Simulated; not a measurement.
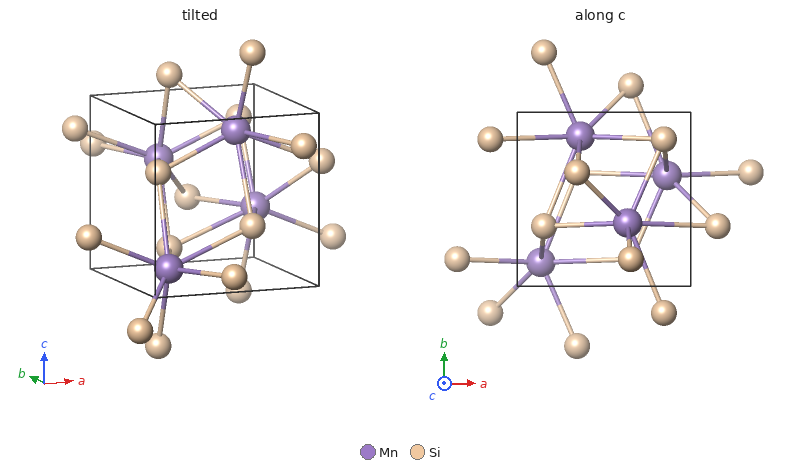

The image is a ball-and-stick drawing of a crystal, viewed slightly off an axis and along the c axis. Atoms at the boundary of the conventional unit cell (the box) are drawn once for each face, edge or corner they touch. Some atoms of the next cells are drawn as well. Cell: a = 4.52 Å, b = 4.52 Å, c = 4.52 Å, α = 90.00°, β = 90.00°, γ = 90.00°.

It derives from a structure as deposited in the Crystallography Open Database. Earlier steps of the study may have refined or changed the cell and positions. The program was used for an electronic-structure calculation on it.

**What structure is drawn here?**

It has the composition MnSi. It belongs to space group P2_13 (No. 198) and has a primitive cubic lattice. In the cell are 4 Mn, 4 Si, which makes 4 formula units. Around each Mn lie seven Si at about 2.3 to 2.5 Å. The neighbours of Si are seven Mn at about 2.3 to 2.5 Å. Not all metal-metal contacts are counted. The bonds build a three-dimensional framework.

Level of theory and settings: DFT PBE, scalar-relativistic, plane waves, PAW, a cutoff energy of 420 eV, an 8×8×8 sampling of the Brillouin zone, Gaussian smearing of 0.1 eV, collinear spins.

**Which atoms carry magnetic moments in this run, and how do they order?**

The state reached is ferromagnetic. Sizes: Mn 1.0 μB; net moment 3.9 μB in the run's cell of 8 atoms.

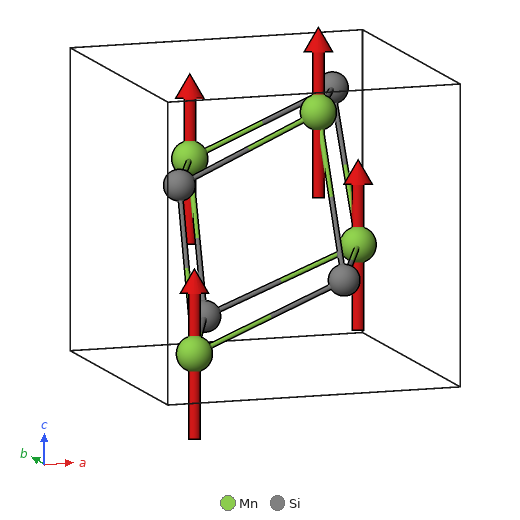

Site moments above 0.25 μB as arrows, small induced ones on non-metal atoms left out (red along the largest or up, blue against, purple across). The run's cell of 8 atoms is drawn.

**Metal or not?**

A metal: bands cross the Fermi level.

**What net charge does each kind of atom have (Bader)?**

Mn +0.03 e; Si -0.03 e.

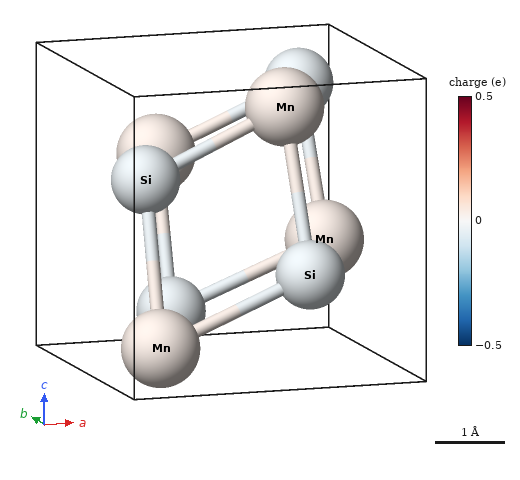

The atoms coloured by those charges. The run's cell of 8 atoms is drawn.

**Does this geometry sit at a stationary point of the energy?**

Yes. The largest force is 0.01 eV/Å. The pressure is 0.0 GPa, close to zero.

Timing: the run behind this (8 atoms in its input, 3 SCF iterations) took 2.5 min of wall time on one thread of Intel Xeon 6975P-C (Granite Rapids), with a peak memory of 0.75 GiB. Command: `dft run input.yaml --threads 1 --pin off --max-ram 2560MiB --backend cpu --events-out ev --progress --plain --runs-dir out`. The host was shared, and the program was a development build.
